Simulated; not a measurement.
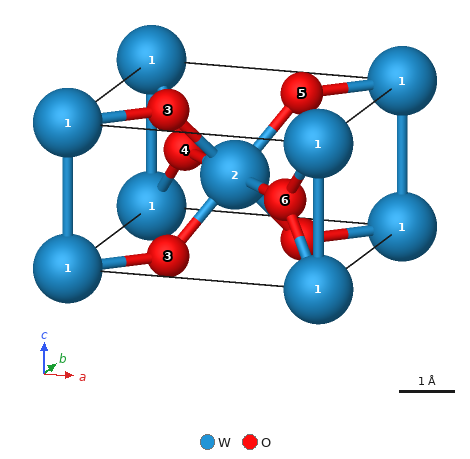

*The structure as given in the input (ball-and-stick view of the cell of the calculation, seen slightly off an axis; atoms are numbered from 1 in the order of the input).*

Single-point calculation of WO₂

WO₂ (P4₂/mnm, 6 atoms in the cell), computed with DFT PBE, scalar-relativistic, plane waves, PAW, no spin polarisation.

The structure derives from an entry of the Crystallography Open Database. Figures and captions count atoms from 1; the log counts them from 0 in places.

Input file
```yaml
crystal:
  lattice:
    - [4.86, 0.0, 0.0]
    - [0.0, 4.86, 0.0]
    - [0.0, 0.0, 2.77]
  atoms:
    - { symbol: W, position: [0.0, 0.0, 0.0] }
    - { symbol: W, position: [0.5, 0.5, 0.5] }
    - { symbol: O, position: [0.3, 0.3, 0.0] }
    - { symbol: O, position: [0.2, 0.8, 0.5] }
    - { symbol: O, position: [0.7, 0.7, 0.0] }
    - { symbol: O, position: [0.8, 0.2, 0.5] }
basis:
  ecutwfc: 420
  fft_grid_basis: typed
kpoints:
  mp_grid: { grid: [6, 6, 12] }
hamiltonian:
  xc: pbe
  pseudopotentials: { kind: paw }
scf:
  occupations: { method: gaussian, width: 0.05 }
output:
  forces: true
  stress: true
  eigenvalues: true
  bader: true
  write_density: true
  volumetric_format: npy
  elf: true
```

Run on 1 thread of Arm Neoverse V2, 24 GiB of memory available, shared host.

Launch command:
```bash
dft run input.yaml --threads 1 --pin off --max-ram 3072MiB --backend cpu --events-out ev --progress --plain --runs-dir out
```

What the program printed
```
Engine: dft, aarch64-unknown-linux-gnu
Pseudopotentials: kind: paw
Pseudopotential: W, paw, valence charge 14, recommended cutoff 420 eV (normal), W.paw
Pseudopotential: O, paw, valence charge 6, recommended cutoff 420 eV (normal), O.paw
Functional definition: PBE
  parameter kappa = 0.804
  parameter beta = 0.06672455060314922
  exchange = pbe_x(kappa = kappa, mu = beta*pi^2/3)
  correlation = pbe_c(beta = beta)
Crystal: 6 atoms, lattice volume = 65.426 Å³
Basis set: ecut = 420 eV, 1293 PW (Γ), exchange–correlation on 72×72×40 points (8 copies of the dense FFT grid, shifted against one another)
Bands: 32, of which v1, the nominal top of the filled ones, is band 26 counted from 1 (25 counted from 0)
Symmetry: 16 space group operations
Space group: P42/mnm (ITA 136), of the structure as read, at distance tolerance 4.0e-5 Å
k-points: 70 of 432
Non-local potential: W, projectors of the file, l = 0: 3, l = 1: 2, l = 2: 2, l = 3: 1
Non-local potential: O, projectors of the file, l = 0: 2, l = 1: 2, l = 2: 1
PAW form: soft (Blöchl's): semilocal exchange-correlation on the pseudo side does not see the compensation charge
PAW one-centre angular grid: W, 590 points (default); XC on 64 Gauss nodes
PAW one-centre angular grid: O, 110 points (default); XC on 64 Gauss nodes
Initial density: superposition of atomic densities (neutral atoms: chi_scale 0, normalization atom), corrected by the library's trained network
Initial wavefunctions: pseudopotential atomic-orbital guess
Functional: x = pbe(κ = 0.804, μ = 0.2195149727645171), c = pbe(β = 0.06672455060314922)
SCF iter   1: F=—  HF=-23039.526901 eV  |F-HF|=—  |Δ(HF+E_count)|=         —  Δρ=7.56e-3  dr2=2.38e-2  ethr=1.77e-3  ⟨swp⟩=6.1  Hψ=9632  notcnv=0
preconditioner: auto → LDOS  [metal: Δε(μ)=0.007 eV  Ē_g=11.613 eV  σ=0.050 eV  W_gap=0.08  n_scr=22 (ndim 8)  ℏωp=27.5 eV  f_vac=0.045  D(μ)=5.02/eV (n_scr^D=66)  β→1.0]
SCF iter   2: F=—  HF=-23039.525542 eV  |F-HF|=—  |Δ(HF+E_count)|=   1.36e-3  Δρ=4.13e-3  dr2=7.67e-3  ethr=4.58e-5  ⟨swp⟩=2.1  Hψ=4861  notcnv=0  defer=110
SCF iter   3: F=—  HF=-23039.523662 eV  |F-HF|=—  |Δ(HF+E_count)|=   1.88e-3  Δρ=9.95e-4  dr2=6.24e-4  ethr=1.48e-5  ⟨swp⟩=2.4  Hψ=3610  notcnv=0  defer=110
SCF iter   4: F=—  HF=-23039.523590 eV  |F-HF|=—  |Δ(HF+E_count)|=   7.23e-5  Δρ=3.85e-4  dr2=9.62e-5  ethr=1.20e-6  ⟨swp⟩=2.2  Hψ=3118  notcnv=0  defer=110
SCF iter   5: F=—  HF=-23039.523484 eV  |F-HF|=—  |Δ(HF+E_count)|=   1.06e-4  Δρ=5.72e-5  dr2=1.34e-6  ethr=1.85e-7  ⟨swp⟩=2.0  Hψ=3280  notcnv=0  defer=110
SCF iter   6: F=-23039.523484 eV  HF=-23039.523484 eV  |F-HF|=3.34e-8  |Δ(HF+E_count)|=   2.80e-7  Δρ=1.04e-5  dr2=3.30e-8  ethr=1.92e-10  ⟨swp⟩=8.1  Hψ=11917  notcnv=0
SCF 1 converged in 6 iterations: F = -23039.523484 eV  dr2 = 3.30e-8
  greatest PAW one-centre occupation: 1.000 electrons in one spin orbital (limit 2), on the W atom at site 1 (counted from 0), in its partial waves of l = 0
```

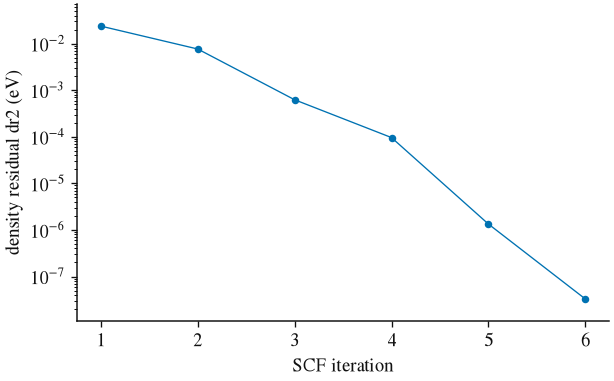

*Convergence of the self-consistent field: density residual dr2 against the SCF iteration.*

The residual falls at every step.

```
SCF converged after 6 iterations
Free energy (F): -23039.523484 eV
Harris-Foulkes:  -23039.523484 eV  (|F-HF|=3.34e-8)
Internal energy: -23039.517511 eV  (E = F + TS)
E sigma→0 (E₀):  -23039.520498 eV
Entropy (-TS):   -0.005973 eV (-0.995 meV/atom)
Fermi energy:    15.303933 eV
--- Per-component energies (eV) ---
  E_band       = -323.920361
  E_kinetic    = 1613.105815
  E_local      = -3149.591614  (includes V_loc(G=0)·N_el)
  E_nonlocal   = 193.795091
  E_hartree    = 1133.855897
  E_xc         = -828.845487
  E_vxc        = -854.027330  (∫ρ·V_xc dr)
  E_paw        = -17759.224931  (= ΣΔE_a)
  E_vpaw       = -394.919264  (= ΣTr[D̂ρ^β])
  E_aug_tail   = 0.009653  (compensation charges beyond the density's cutoff)
  E_ewald      = -4242.621933
  E_smearing   = -0.005973  (= −TS)
  E_closure    = -0.000000  (closes the sum)
  Σ components = -23039.523484   (vs F -23039.523484, Δ=0.00e0)
--- Forces (eV/Å), atoms counted from 1 ---
  atom   1  W      0.00000000    -0.00000000     0.00000000
  atom   2  W      0.00000000     0.00000000     0.00000000
  atom   3  O     -2.56905174    -2.56905174     0.00000000
  atom   4  O      2.56905174    -2.56905174     0.00000000
  atom   5  O      2.56905174     2.56905174     0.00000000
  atom   6  O     -2.56905174     2.56905174     0.00000000
  max |Σ_I F_I| component: 2.22e-15 eV/Å
--- Stress (GPa, compression-positive) ---
       18.023906       0.000000       0.000000
        0.000000      18.023906       0.000000
        0.000000       0.000000      25.952206
  P = ⅓ Tr σ = 20.6667 GPa (206.667 kbar)
--- Band table (eV; the first three rows and the last of 70) ---
  k-point 0: bands = ["-60.3705", "-60.3662", "-24.8204", "-24.8204", "-24.6693", "-24.6693", "-24.4133", "-24.3885", "-6.9253", "-5.9668", "-4.7132", "-4.7132", "4.7568", "5.2047", "6.2707", "7.7534", "7.7534", "8.8586", "8.8586", "10.3483", "10.7338", "10.7338", "11.0586", "11.1395", "13.0728", "13.1716", "15.2076", "15.8614", "15.8614", "18.2344", "18.4788", "18.6419"]
  k-point 1: bands = ["-60.3665", "-60.3623", "-24.8096", "-24.8096", "-24.6597", "-24.6597", "-24.4857", "-24.4623", "-6.8114", "-5.8764", "-4.7830", "-4.7830", "4.9442", "5.3586", "6.3692", "7.4761", "7.4761", "9.1667", "9.1667", "9.9329", "10.6112", "10.6112", "10.6127", "11.1644", "13.3571", "13.4868", "15.1079", "15.7739", "15.7739", "18.4409", "18.5190", "18.7690"]
  k-point 2: bands = ["-60.3556", "-60.3519", "-24.7811", "-24.7811", "-24.6794", "-24.6598", "-24.6324", "-24.6324", "-6.4970", "-5.6350", "-4.9740", "-4.9740", "5.4668", "5.7777", "6.6608", "7.0939", "7.0939", "9.0246", "9.6088", "9.6088", "9.6684", "10.2458", "10.2458", "11.2029", "13.9972", "14.2141", "14.8570", "15.6548", "15.6548", "18.1625", "18.9466", "19.4428"]
  k-point 69: bands = ["-60.3097", "-60.3097", "-25.4156", "-25.4156", "-24.6797", "-24.6797", "-24.5013", "-24.5013", "-5.8052", "-5.8052", "-4.8414", "-4.8414", "6.4770", "6.4770", "6.7773", "6.7773", "7.8123", "7.8123", "7.8261", "7.8261", "10.1768", "10.1768", "10.6838", "10.6838", "15.0498", "15.0498", "15.3313", "15.3313", "18.3923", "18.3923", "20.2682", "20.2682"]
--- Bader charges: 6 sites ---
  site symbol  charge [e]  shift [e]
     0      W      2.3446     0.0024
     1      W      2.3446     0.0024
     2      O     -1.1723     0.0012
     3      O     -1.1723     0.0012
     4      O     -1.1723     0.0012
     5      O     -1.1723     0.0012
  estimated error of the sums over rays = 3.0e-4 e
```

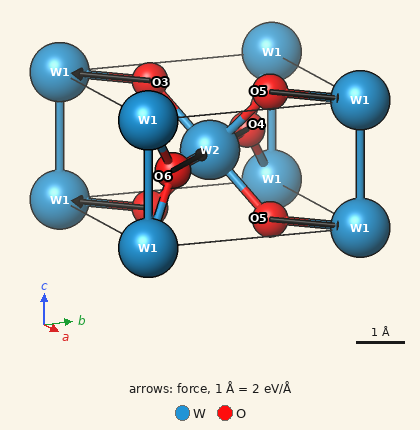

*Forces on the atoms as black arrows (ball-and-stick view of the cell of the calculation, seen slightly off an axis; atoms are numbered from 1 in the order of the input).*

The largest act on all 4 O atoms (3.63 eV/Å). The geometry is not a stationary point of this energy.

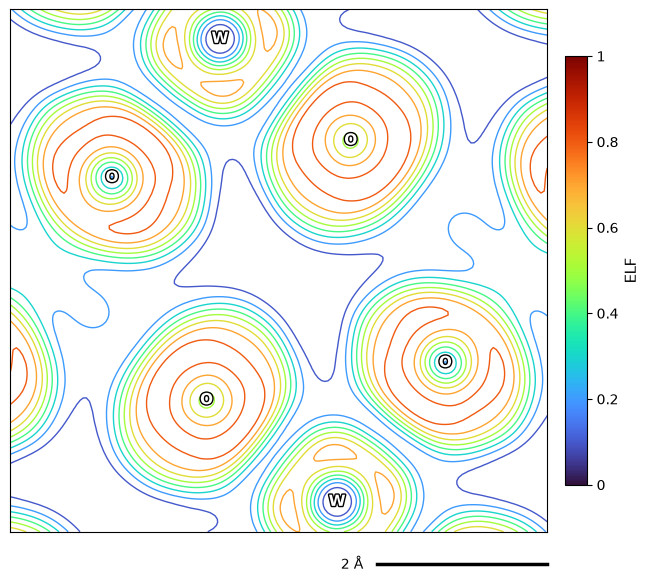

*ELF on the (111) plane of the conventional cell.*

The section cuts through W and O sites. W–O (1.95 Å): the ELF peaks at about 0.85 in the valence shell of O, 0.6 Å from its nucleus, and drops to about 0.15 between the two atoms; no shared pair; the contact is polar. W–O (2.06 Å): the ELF is about 0.20 at the midpoint; a polar contact without a shared pair, in a metal. The strong features right at W lie inside the PAW spheres (semicore, d or f shells) and say nothing about bonding. Core electrons are frozen (PAW), so the fields are smoothed inside the atomic spheres.

Summary

```csv
quantity,value
outcome,converged
space group (tolerance 0.01 Å),P4₂/mnm (136)
electrons treated,52
free energy,−23039.5235 eV
Fermi energy,15.304 eV
gap on the k-point mesh,none (metallic)
pressure,20.67 GPa
largest force (length of the vector),3.633 eV/Å
wall time,58 s
peak memory,0.39 GiB
```

Spin–orbit coupling is left out, which matters for W. The cell is under a pressure of 21 GPa at this level, so it is not at its equilibrium volume.
